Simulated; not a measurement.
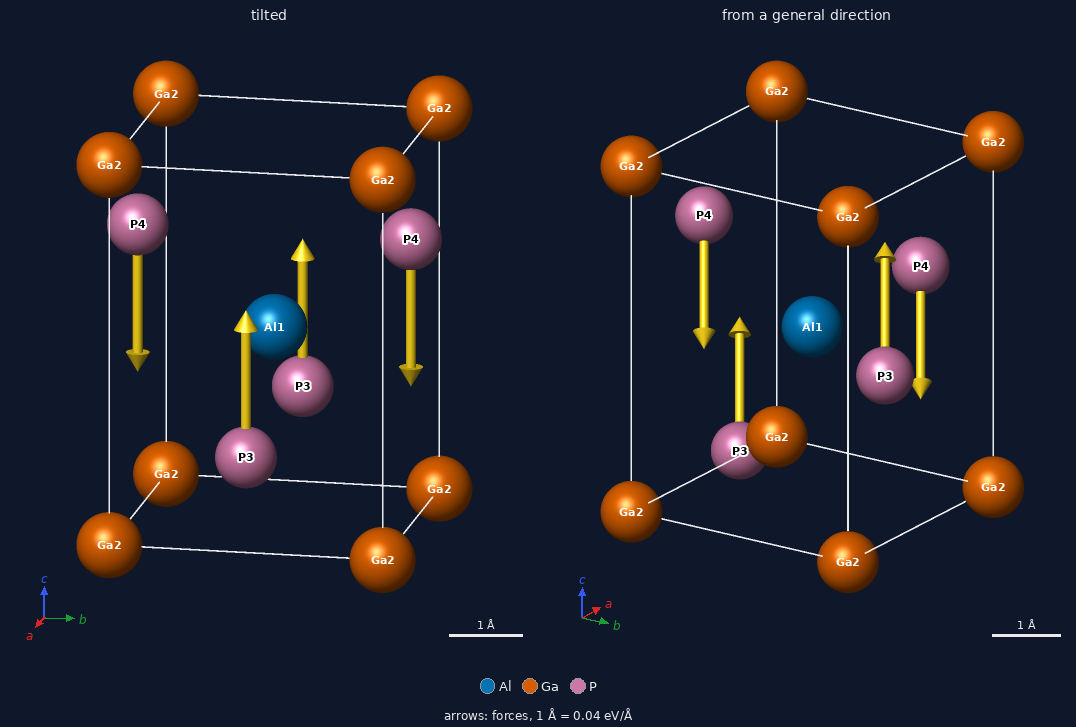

We look at a spheres-only model of the crystal slightly off an axis and from a general direction. The wireframe shows the simulation cell. The arrows are the computed forces on the atoms.

System: AlGaP2. Results below were computed with DFT, PBE with spin-orbit coupling, plane waves, PAW; the settings were plane waves up to 420 eV, the zone sampled with 6×6×6 points, no moments seeded, so the run stays non-magnetic, spinor wavefunctions.

Are the forces small enough to call this converged?

No. The atoms still feel forces of up to about 0.069 eV/Å, above a usual threshold of 0.01 to 0.03 eV/Å.

Which atom is furthest from force balance?

P3 and P4, about 0.069 eV/Å.

The model was built from a structure listed in the Materials Project. Earlier steps of the study may have refined or changed the cell and positions. It was run through an electronic-structure code as a DFT input.

Time and hardware: the run behind this (4 atoms in its input) took 37 s (wall time) on 2 threads of Arm Neoverse N1, with a peak memory of 0.62 GiB. The host was shared with other jobs. The program was a development build.
